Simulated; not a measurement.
System: LiHg, space group Pm-3m (No. 221).

The given structure:
```yaml
crystal:
  lattice:
    - [3.25810, 0.00000, 0.00000]
    - [0.00000, 3.25810, 0.00000]
    - [0.00000, 0.00000, 3.25810]
  atoms:
    - { symbol: Li, position: [0.00000, 0.00000, 0.00000] }
    - { symbol: Hg, position: [0.50000, 0.50000, 0.50000] }
```

Input of one of the runs behind the figure:
```
crystal:
  lattice:
    - [3.0874897618, 0.0, 0.0]
    - [0.0, 3.0874897618, 0.0]
    - [0.0, 0.0, 3.0874897618]
  atoms:
    - { symbol: Li, position: [0.0, 0.0, 0.0] }
    - { symbol: Hg, position: [0.5, 0.5, 0.5] }
basis:
  ecutwfc: 420
kpoints:
  mp_grid: { grid: [14, 14, 14] }
hamiltonian:
  xc: pbesol
scf:
  occupations: { method: gaussian, width: 0.1 }
output:
  forces: true
  stress: true
  eigenvalues: true
relax:
  adjacent_minimum: "off"
  f_tol: 0.008
  max_steps: 50
  cell: { stress_tol: 0.08, p_target: 12.0 }
```

Command:
```bash
dft run input.yaml --threads 1 --pin off --max-ram 1331MiB --backend cpu --events-out ev --progress --plain --runs-dir out
```

Method: volume, enthalpy and cell of a crystal along a series of hydrostatic pressures at zero temperature, keeping its symmetry; changes are against the given cell; the k mesh follows the cell and the gap; plane waves with PAW datasets, Γ-centred k mesh. Level: PBEsol, no spin polarisation.

wave cutoff 420 eV; occupations Gaussian; k mesh at zero pressure 12×12×12; smearing width at zero pressure 0.1 eV.

The change of b equals the change of a; the change of c equals the change of a.

Predict the volume change and change of a against applied pressure. The applied pressure takes the values −1, 0, 1, 4, 12, 25, 50, 90 GPa.

The volume change falls from 2.66 % at applied pressure −1 GPa to −42.02 % at 90 GPa. The change of a falls from 0.88 % at applied pressure −1 GPa to −16.62 % at 90 GPa. The solid is metallic at every point.

```tsv
applied pressure (GPa)	volume change (%)	change of a (%)
-1	2.66	0.88
0	0.00	0.00
1	-2.35	-0.79
4	-7.81	-2.67
12	-16.93	-6.00
25	-25.41	-9.31
50	-34.34	-13.08
90	-42.02	-16.62
```

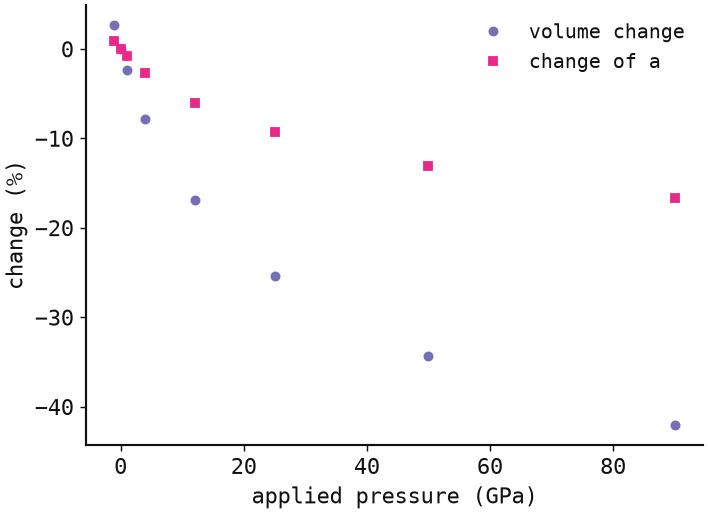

Caveats: far from the equilibrium volume.

Cost: 8 timed runs behind this (inputs of 2 atoms) took 12 to 22 s of wall time each (median 14 s), on one thread (processor not recorded). For example: PBEsol cell relaxation, 14 s. The program was a development build.
